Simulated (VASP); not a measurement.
# Run report: ZrO2, dielectric calculation (part 1 of 2)

System: ZrO2 (P2₁/c, 12 atoms in the cell).
Method: Kohn-Sham DFT of a periodic cell, PBE, VASP PAW PBE potentials, recommended (VASP 6.6.1).

The structure derives from an entry of the Crystallography Open Database. The run did not end well. It belongs to a series of runs on one base structure; here: grid = ENCUT=280 k=2x2x2 EDIFF=1e-08 PREC=Accurate LREAL=False SIGMA=0.01.

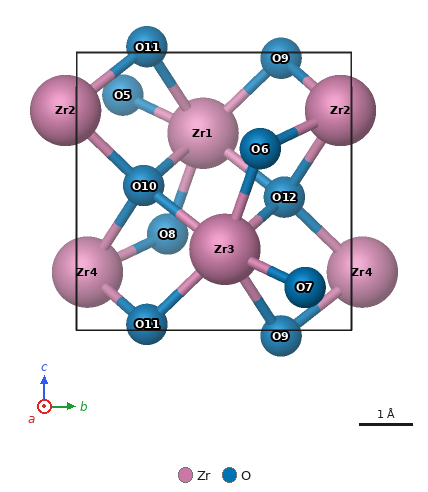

Figure 1. The input geometry (ball-and-stick view of the cell of the calculation, along the a axis; atoms are numbered from 1 in the order of the input). Near neighbours in the crystal (not all of them lie inside the picture): Zr has 7 O at 2.05 to 2.27 Å; O has 3 Zr at 2.05 to 2.16 Å; O has 4 Zr at 2.15 to 2.27 Å.

## What the run reported

| quantity | value |
| --- | --- |
| outcome | stopped at the time limit |
| space group (tolerance 0.01 Å) | P2₁/c (14) |
| hardware | 1 thread of Intel Xeon @ 2.90GHz (Ice Lake), 360 GiB of memory available, shared host |

## Diagnosis

Settings chosen away from the usual ones: grid = ENCUT=280 k=2x2x2 EDIFF=1e-08 PREC=Accurate LREAL=False SIGMA=0.01. The run was cut off by its time limit, so the output is incomplete.

## INCAR
```
ALGO = Normal
EDIFF = 1E-8
ENCUT = 280
GGA = PE
ISIF = 2
ISMEAR = 0
LASPH = T
LCHARG = F
LEPSILON = T
LREAL = F
LWAVE = F
NELM = 100
PREC = Accurate
SIGMA = 0.01
```

## KPOINTS
```
k-points
0
Gamma
  2 2 2
```

## POSCAR
```
ZrO2
1.0
    5.1487000000      0.0000000000      0.0000000000
    0.0000000000      5.2023000000      0.0000000000
   -0.8477618041      0.0000000000      5.2551587544
Zr O
4 8
Direct
    0.2762000000      0.4603000000      0.7090000000
    0.7238000000      0.9603000000      0.7910000000
    0.7238000000      0.5397000000      0.2910000000
    0.2762000000      0.0397000000      0.2090000000
    0.0694000000      0.1685000000      0.8463000000
    0.9306000000      0.6685000000      0.6537000000
    0.9306000000      0.8315000000      0.1537000000
    0.0694000000      0.3315000000      0.3463000000
    0.4490000000      0.7441000000      0.9792000000
    0.5510000000      0.2441000000      0.5208000000
    0.5510000000      0.2559000000      0.0208000000
    0.4490000000      0.7559000000      0.4792000000
```

Launch command:
```bash
cat potpaw_PBE.64/Zr_sv/POTCAR potpaw_PBE.64/O/POTCAR > POTCAR
mpirun -np 1 vasp_std > vasp.out
```

## OSZICAR
```
N       E                     dE             d eps       ncg     rms          rms(c)
DAV:   1     0.661553785293E+03    0.66155E+03   -0.39023E+04   920   0.109E+03
DAV:   2    -0.790029111866E+02   -0.74056E+03   -0.72025E+03  1137   0.372E+02
DAV:   3    -0.131809350696E+03   -0.52806E+02   -0.52587E+02  1264   0.904E+01
DAV:   4    -0.135397719859E+03   -0.35884E+01   -0.35860E+01  1376   0.194E+01
DAV:   5    -0.135542589186E+03   -0.14487E+00   -0.14486E+00  1184   0.320E+00    0.526E+01
DAV:   6    -0.116532445771E+03    0.19010E+02   -0.86819E+01  1148   0.422E+01    0.231E+01
DAV:   7    -0.116406609377E+03    0.12584E+00   -0.67136E+00  1312   0.952E+00    0.111E+01
DAV:   8    -0.116305091409E+03    0.10152E+00   -0.73182E-01  1078   0.398E+00    0.134E+00
DAV:   9    -0.116294105556E+03    0.10986E-01   -0.19821E-01  1144   0.164E+00    0.705E-01
DAV:  10    -0.116293680607E+03    0.42495E-03   -0.33298E-02  1045   0.946E-01    0.226E-01
[... 172 further cycles ...]
RMM:  14    -0.179585166368E+01    0.25406E-05   -0.29681E-05  2359   0.242E-03    0.393E-04
RMM:  15    -0.179587488287E+01   -0.23219E-04   -0.23209E-05  2160   0.202E-03    0.182E-04
RMM:  16    -0.179588626275E+01   -0.11380E-04   -0.12718E-05  2345   0.160E-03    0.189E-04
RMM:  17    -0.179586782897E+01    0.18434E-04   -0.18663E-06  2149   0.150E-03    0.497E-04
RMM:  18    -0.179587012396E+01   -0.22950E-05    0.50960E-06  2369   0.124E-03    0.482E-04
RMM:  19    -0.179587037258E+01   -0.24861E-06    0.58537E-06  2216   0.114E-03    0.528E-04
RMM:  20    -0.179587646698E+01   -0.60944E-05    0.77264E-06  2186   0.109E-03    0.412E-04
RMM:  21    -0.179588533158E+01   -0.88646E-05    0.82044E-06  2118   0.108E-03    0.255E-04
RMM:  22    -0.179589109503E+01   -0.57635E-05    0.88778E-06  2140   0.103E-03    0.155E-04
RMM:  23    -0.179589173979E+01   -0.64476E-06    0.80838E-06  1919   0.994E-04    0.158E-04
```

## Parts of OUTCAR
```
EDIFF = 1E-8
   ENCUT = 280
   GGA = PE
   ISIF = 2
   ISMEAR = 0
   LASPH = T
   LEPSILON = T
   LREAL = F
   NELM = 100
   PREC = Accurate

 Found      8 irreducible k-points:

 Following reciprocal coordinates:
            Coordinates               Weight
  0.000000  0.000000  0.000000      1.000000
  0.500000  0.000000  0.000000      1.000000
  0.000000  0.500000  0.000000      1.000000
  0.500000  0.500000  0.000000      1.000000
  0.000000  0.000000  0.500000      1.000000
  0.500000  0.000000  0.500000      1.000000
   k-points           NKPTS =      8   k-points in BZ     NKDIM =      8   number of bands    NBANDS=     57
   number of dos      NEDOS =    301   number of ions     NIONS =     12
   total plane-waves  NPLWV =  23520
   dimension x,y,z NGX =    28 NGY =   28 NGZ =   30
   dimension x,y,z NGXF=    56 NGYF=   56 NGZF=   60
   ions per type =               4   8
   NGX,Y,Z   is equivalent  to a cutoff of   9.04,  8.95,  9.37 a.u.
   NGXF,Y,Z  is equivalent  to a cutoff of  18.08, 17.90, 18.74 a.u.
 SYSTEM =  unknown system
   PREC   = accura    normal or accurate (medium, high low for compatibility)
   ISTART =      0    job   : 0-new  1-cont  2-samecut
   ICHARG =      2    charge: 1-file 2-atom 10-const
   ISPIN  =      1    spin polarized calculation?
   LNONCOLLINEAR =      F non collinear calculations
   LSORBIT =      F    spin-orbit coupling
   LASPH  =      T    aspherical Exc in radial PAW
   ENCUT  =  280.0 eV  20.58 Ry    4.54 a.u.   7.02  7.10  7.26*2*pi/ulx,y,z
   NELM   =    100;   NELMIN=  2; NELMDL= -5     # of ELM steps
   EDIFF  = 0.1E-07   stopping-criterion for ELM
   LREAL  =      F    real-space projection
   EDIFFG = 0.1E-06   stopping-criterion for IOM
   NSW    =      0    number of steps for IOM
   IBRION =     -1    ionic relax: 0-MD 1-quasi-New 2-CG
   NFREE  =      0    steps in history (QN), initial steepest desc. (CG)
   ISIF   =      2    stress and relaxation
   ISYM   =      2    0-nonsym 1-usesym 2-fastsym
   POTIM  = 0.5000    time-step for ionic-motion
   TEBEG  =    0.0;   TEEND  =   0.0 temperature during run
   PSTRESS=    0.0 pullay stress
   NELECT =      96.0000    total number of electrons
   NUPDOWN=      -1.0000    fix difference up-down
   EMIN   =  10.00;   EMAX   =-10.00  energy-range for DOS
   EFERMI =   0.00;   METHOD = LEGACY
   ISMEAR =     0;   SIGMA  =   0.01  broadening in eV -4-tet -1-fermi 0-gaus
   EFERMI_NEDOS =   21; number of points for ismear=-14 and -15
   IALGO  =     38    algorithm
   IMIX   =      4    mixing-type and parameters
     AMIX     =   0.40;   BMIX     =  1.00
     AMIX_MAG =   1.60;   BMIX_MAG =  1.00
  volume/ion in A,a.u.               =      11.73        79.16
  Fermi-wavevector in a.u.,A,eV,Ry     =   1.441028  2.723147 28.253322  2.076561
  Thomas-Fermi vector in A             =   2.559706
   LORBIT       =      0    0 simple, 1 ext, 2 COOP (PROOUT), +10 PAW based schemes
   GGA     = PE    functional components
   LHFCALC =     F    Hartree Fock is set to
   AEXX    =    0.0000 exact exchange contribution
   IVDW    =     0    specifies the selected vdW correction
   LEPSILON=     T    determine dielectric tensor
   LRPA    =     F    only Hartree local field effects (RPA)
 non-spin polarized calculation
 Gauss-broadening in eV      SIGMA  =   0.01
  energy-cutoff  :      280.00
  volume of cell :      140.76
 maximum number of plane-waves:      1512
   NGX = 15   NGY = 15   NGZ = 15

--------------------------------------- Ionic step        1  -------------------------------------------

 number of electron      96.0000060 magnetization

 E-fermi :   5.9657     XC(G=0): -11.3360     alpha+bet :-14.8010

 val. band max:        5.9186135497   @ k =   0.0000   0.0000   0.0000
 cond. band min:       9.5902145707   @ k =   0.5000   0.0000   0.0000
 fundamental gap:      3.6716010210
 Fermi energy:         5.9657383478

 k-point     1 :       0.0000    0.0000    0.0000
  band No.  band energies     occupation
      1     -41.6241      2.00000
      2     -41.5611      2.00000
      3     -41.5533      2.00000
      4     -41.5531      2.00000
      5     -20.2945      2.00000
      6     -20.2354      2.00000
      7     -20.2277      2.00000
      8     -19.8796      2.00000
      9     -19.7942      2.00000
     10     -19.7341      2.00000
     11     -19.6777      2.00000
     12     -19.6447      2.00000
     13     -19.6059      2.00000
     14     -19.5736      2.00000
     15     -19.5311      2.00000
     16     -19.4545      2.00000
     17     -11.9158      2.00000
     18     -10.9702      2.00000
     19     -10.8140      2.00000
     20     -10.7235      2.00000
     21     -10.1526      2.00000
     22     -10.0779      2.00000
     23      -9.8696      2.00000
     24      -9.7575      2.00000
     25       0.8366      2.00000
     26       0.8446      2.00000
     27       1.3134      2.00000
     28       1.4627      2.00000
     29       1.4658      2.00000
     30       1.8025      2.00000
     31       2.6448      2.00000
     32       2.7938      2.00000
     33       3.0916      2.00000
     34       3.2883      2.00000
     35       3.3092      2.00000
     36       3.3643      2.00000
     37       4.0024      2.00000
     38       4.0191      2.00000
     39       4.0668      2.00000
     40       4.1229      2.00000
     41       4.2280      2.00000
     42       4.6361      2.00000
     43       4.7733      2.00000
     44       5.0677      2.00000
     45       5.2803      2.00000
     46       5.4024      2.00000
     47       5.6282      2.00000
     48       5.9186      2.00000
     49       9.9483      0.00000
     50      10.2890      0.00000
     51      10.5852      0.00000
     52      10.8450      0.00000
     53      10.9290      0.00000
     54      11.3270      0.00000
     55      11.4171      0.00000
     56      11.7147      0.00000
     57      11.8005      0.00000

 k-point     2 :       0.5000    0.0000    0.0000
  band No.  band energies     occupation
      1     -41.5984      2.00000
      2     -41.5793      2.00000
      3     -41.5657      2.00000
      4     -41.5488      2.00000
      5     -20.2017      2.00000
      6     -20.0598      2.00000
      7     -19.9700      2.00000
      8     -19.9675      2.00000
      9     -19.9595      2.00000
     10     -19.8315      2.00000
     11     -19.7116      2.00000
     12     -19.7051      2.00000
     13     -19.6269      2.00000
     14     -19.5991      2.00000
     15     -19.5747      2.00000
     16     -19.5459      2.00000
     17     -11.3383      2.00000
     18     -10.8535      2.00000
     19     -10.7823      2.00000
     20     -10.6026      2.00000
     21     -10.4382      2.00000
     22     -10.1403      2.00000
     23     -10.0564      2.00000
     24     -10.0121      2.00000
     25       0.8336      2.00000
     26       1.3336      2.00000
     27       1.4245      2.00000
     28       1.6189      2.00000
     29       1.6866      2.00000
     30       1.8040      2.00000
     31       2.3859      2.00000
     32       2.5744      2.00000
     33       2.7552      2.00000
     34       2.9606      2.00000
     35       3.3172      2.00000
     36       3.3754      2.00000
     37       3.7362      2.00000
     38       4.0779      2.00000
     39       4.1918      2.00000
     40       4.2781      2.00000
     41       4.3662      2.00000
     42       4.5702      2.00000
     43       4.5852      2.00000
     44       4.9978      2.00000
     45       5.1401      2.00000
     46       5.3227      2.00000
     47       5.4753      2.00000
     48       5.8262      2.00000
     49       9.5902      0.00000
     50      10.4553      0.00000
     51      10.5004      0.00000
     52      10.6850      0.00000
     53      11.0916      0.00000
     54      11.1297      0.00000
     55      11.3485      0.00000
     56      11.6025      0.00000
     57      12.2614      0.00000
```
